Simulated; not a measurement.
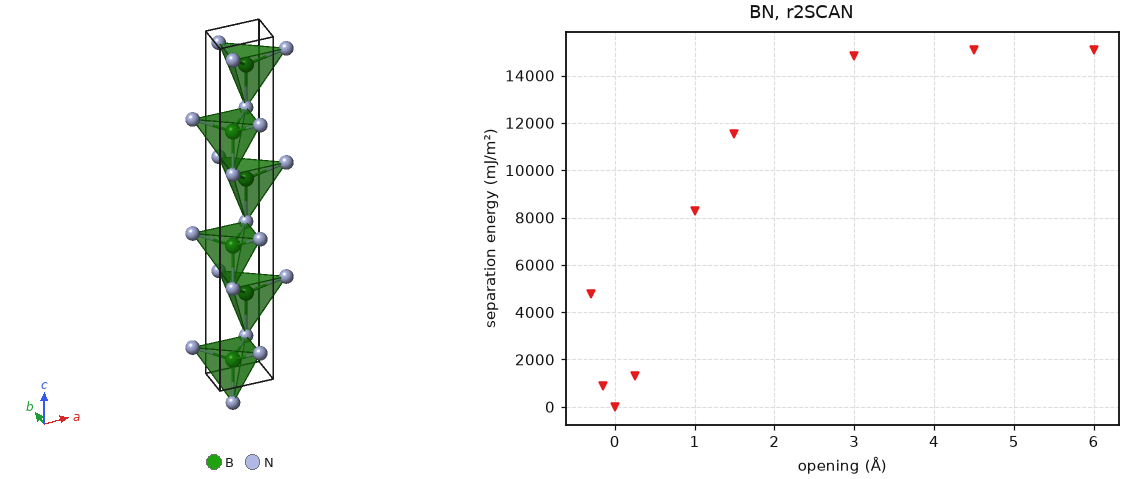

The plot gives the computed separation energy against opening for BN, space group P6_3mc (No. 186). The cell is drawn beside the plot.

The given structure:
```yaml
crystal:
  lattice:
    - [-2.54397, 0.00000, 0.00000]
    - [-1.27198, -2.20314, 0.00000]
    - [0.00000, 0.00000, 12.62323]
  atoms:
    - { symbol: B, position: [0.66667, 0.66667, 0.22912] }
    - { symbol: B, position: [0.66667, 0.66667, 0.56245] }
    - { symbol: B, position: [0.66667, 0.66667, 0.89578] }
    - { symbol: B, position: [0.33333, 0.33333, 0.06245] }
    - { symbol: B, position: [0.33333, 0.33333, 0.39578] }
    - { symbol: B, position: [0.33333, 0.33333, 0.72912] }
    - { symbol: N, position: [0.66667, 0.66667, 0.10425] }
    - { symbol: N, position: [0.66667, 0.66667, 0.43758] }
    - { symbol: N, position: [0.66667, 0.66667, 0.77092] }
    - { symbol: N, position: [0.33333, 0.33333, 0.93758] }
    - { symbol: N, position: [0.33333, 0.33333, 0.27092] }
    - { symbol: N, position: [0.33333, 0.33333, 0.60425] }
```

Computed with an electronic-structure code: rigid opening of a crystal across a plane by lengthening cell vector c along the normal, one cut a cell, unrelaxed, by plane-wave density functional theory with PAW datasets, free energies less that of the undisturbed cell; scalar-relativistic. Level: r2SCAN, no spin polarisation.

```csv
setting,value
wave cutoff,500 eV
k mesh,10×10×2
occupations,Gaussian
smearing width,0.05 eV
k shift,"(0, 0, 0) (mesh steps)"
start,relaxed
height of the cut,0 (fraction of cell vector c)
```

The points at opening 0.50 Å, 0.75 Å and 2.00 Å are left out of the plot. What values does the calculation give there?

```json
{"opening (Å)": "0.50", "separation energy (mJ/m²)": "3670.4"}
{"opening (Å)": "0.75", "separation energy (mJ/m²)": "6114.4"}
{"opening (Å)": "2.00", "separation energy (mJ/m²)": "13462.9"}
```

Caveats: gap closes along the scan on a mesh chosen for the insulator; no spin polarisation, a magnetic state may lie lower.

Timing: 12 of the runs behind this (r2SCAN single point; inputs of 12 atoms) took 3.5 to 18 s of wall time each (median 4.1 s), on 2 threads of Intel Xeon 6975P-C (Granite Rapids). Launch command: `dft run input.yaml --threads 2 --pin off --max-ram 5120MiB --backend cpu --events-out ev --progress --plain --runs-dir out`. The hosts were shared, so the times are rough. The program was a development build.
